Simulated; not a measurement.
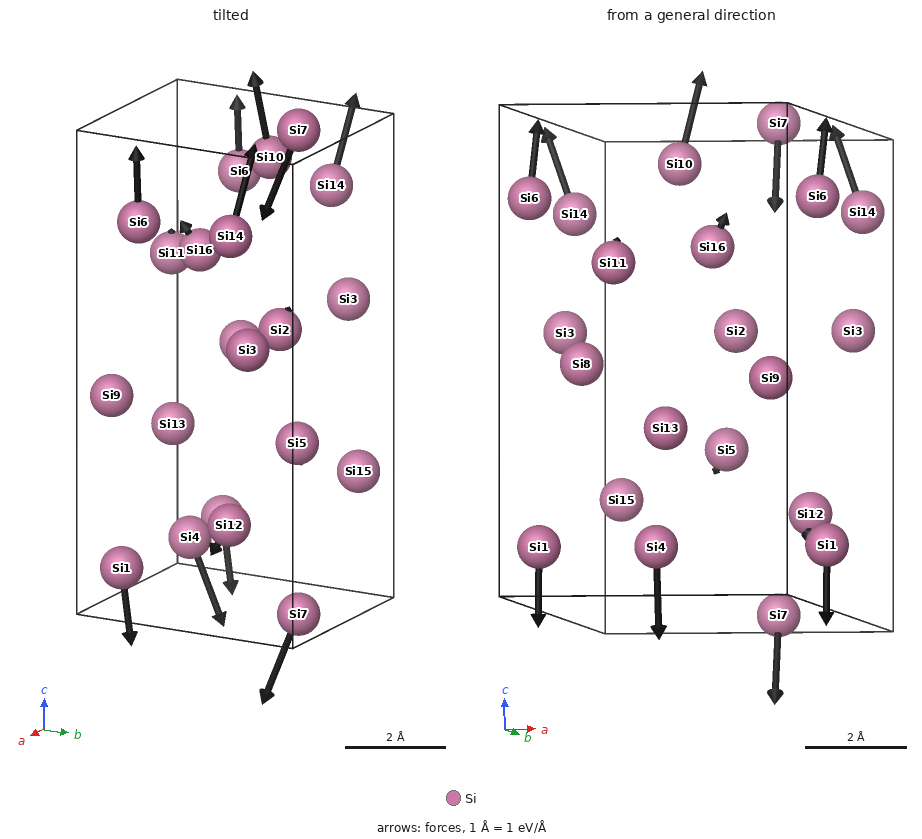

The image is a spheres-only drawing of a crystal, viewed slightly off an axis and from a general direction. The frame is the simulation cell; atoms at its boundary are shown with their periodic copies. The arrows are the computed forces on the atoms.

System: Si. All computed values are from the program, DFT r2SCAN, scalar-relativistic, plane waves, PAW. Settings: wavefunction cutoff 500 eV, 7×7×4 k-points, Gaussian smearing of 0.15 eV, no spin polarisation.

Judging by the arrows, is the geometry relaxed?

No. The atoms still feel forces of up to about 1.7 eV/Å, far above a usual threshold of 0.01 to 0.03 eV/Å.

The initial geometry was a structure listed in the Materials Project. The crystal was then opened or pressed together across a cut. It was run through an electronic-structure code as a DFT input.

Timing: the r2SCAN single point behind this (16 atoms in its input) needed 2.6 min on 2 threads of Arm Neoverse V1, with a peak memory of 1.9 GiB. The host was shared, so the time is rough. The program was a development build.
